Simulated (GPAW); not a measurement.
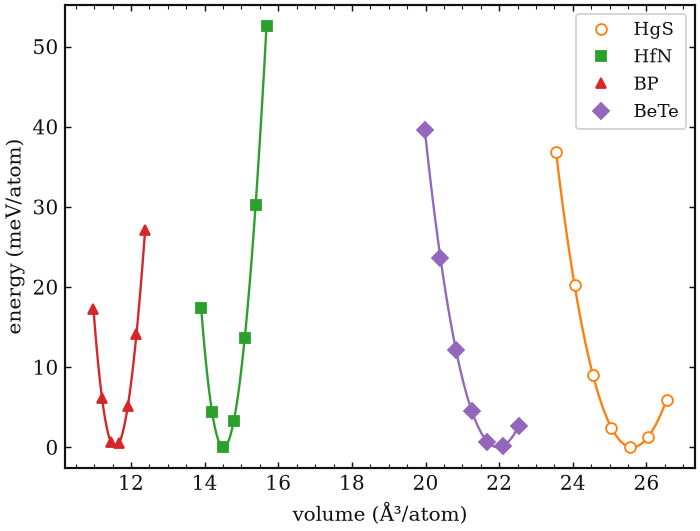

The picture above shows the energy against volume, with one curve for each compound, for BP, BeTe, HfN and HgS (all in space group F-43m (No. 216)).

Computed with GPAW 26.7.0: PAW DFT in plane waves, on a grid or in atomic orbitals, no spin polarisation; energies at scaled volumes of the given cell, shape and fractions fixed, counted from the fit's minimum, third-order Birch-Murnaghan fit. Level: PBEsol.

| setting | value |
| --- | --- |
| occupations | Fermi–Dirac |
| smearing width | 0.05 eV |
| potentials | PAW data sets made by gpaw setup for the functional |

Settings that differ: HgS: wave cutoff 600 eV, k mesh 8×8×8; HfN: wave cutoff 800 eV, k mesh 9×9×9; BP: wave cutoff 800 eV, k mesh 10×10×10; BeTe: wave cutoff 800 eV, k mesh 8×8×8.

Order the curves by fitted equilibrium volume, smallest first.

Answer. BP 11.570, HfN 14.513, BeTe 21.962, HgS 25.614 Å³/atom.

Limits of the calculation: spin-orbit coupling left out, heavy elements (HgS).

Time and hardware: 4 timed runs behind this (PBEsol equation of state; inputs of 2 atoms) took 65 s to 5.1 min of wall time each, on one thread of various AMD EPYC, Arm Neoverse and Intel Xeon processors. The hosts were shared with other jobs, which can slow a run.
